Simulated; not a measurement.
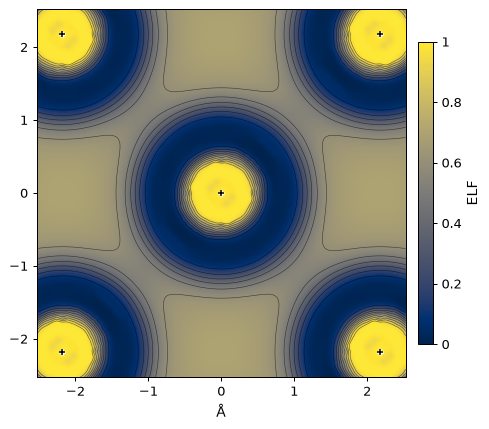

The electron localisation function on a plane through atoms (crosses mark nuclei in the plane).

Level of theory: DFT, PBE, PAW with the program's default frozen-core files, scalar-relativistic.

Candidates:
A. LaAs, a = 6.81 Å, b = 6.81 Å, c = 6.81 Å, α = 90.00°, β = 90.00°, γ = 90.00°. Space group F-43m.
B. Li, a = 4.36 Å, b = 4.36 Å, c = 4.36 Å, α = 90.00°, β = 90.00°, γ = 90.00°. Space group Fm-3m; computed without spin polarisation.
C. TiOs, a = 3.08 Å, b = 3.08 Å, c = 3.08 Å, α = 90.00°, β = 90.00°, γ = 90.00°. Space group Pm-3m; computed pressure about 4 GPa in this cell; computed without spin polarisation.

> Which candidate gave the map?

Candidate B: Li on the (100) plane of the conventional cell, which holds Li. Li–Li (3.08 Å): the ELF reaches about 0.55 near the midpoint.

Timing: 3 timed runs behind this needed 2.2 to 28 s of wall time each, on one thread of various AMD EPYC, Arm Neoverse and Intel Xeon processors. The hosts were shared, so the times are rough. The program was a development build.
